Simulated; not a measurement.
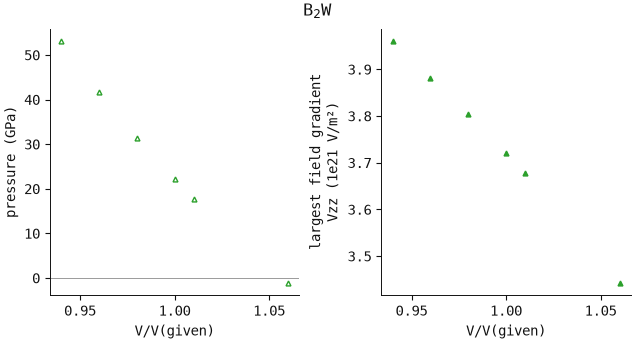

The picture above shows the pressure and largest field gradient Vzz against V/V(given) for B₂W, space group P6/mmm (No. 191).

Cell as given: a = 3.020 Å, b = 3.020 Å, c = 3.050 Å, α = 90.00°, β = 90.00°, γ = 120.00°; 3 atoms.

How it was computed, with an electronic-structure code: periodic Kohn-Sham DFT of a crystal at fixed atoms, scaled to the stated factor times the given cell; pressure positive in compression. Level: LDA.

method all-electron PAW; relativity scalar; k mesh 14×14×12; occupations Fermi–Dirac; smearing width 0.05 eV; nucleus Gaussian.

V(given) is 8.03 Å³/atom.

The points at V/V(given) 0.99, 1.02 and 1.04 are left out of the plot. What values does the calculation give there?

| V/V(given) | pressure (GPa) | largest field gradient Vzz (1e21 V/m²) |
| --- | --- | --- |
| 0.99 | 26.7 | 3.763 |
| 1.02 | 13.6 | 3.626 |
| 1.04 | 5.9 | 3.536 |

Limits of the calculation: field gradient without spin-orbit coupling on heavy atoms; no gap: field gradients move with the k mesh; no spin-orbit coupling on heavy atoms; the atomic fractions, and in a volume scan the shape, are frozen while scaling, which makes layered, chain and framework solids too stiff.

Timing: 9 timed runs behind this (inputs of 3 atoms) took 55 to 75 s of wall time each (median 57 s), on one thread of Arm Neoverse V1. Launch command: `dft run input.yaml --threads 1 --pin off --max-ram 4096MiB --backend cpu --events-out ev --progress --plain --runs-dir out`. The hosts were shared with other jobs. The program was a development build.
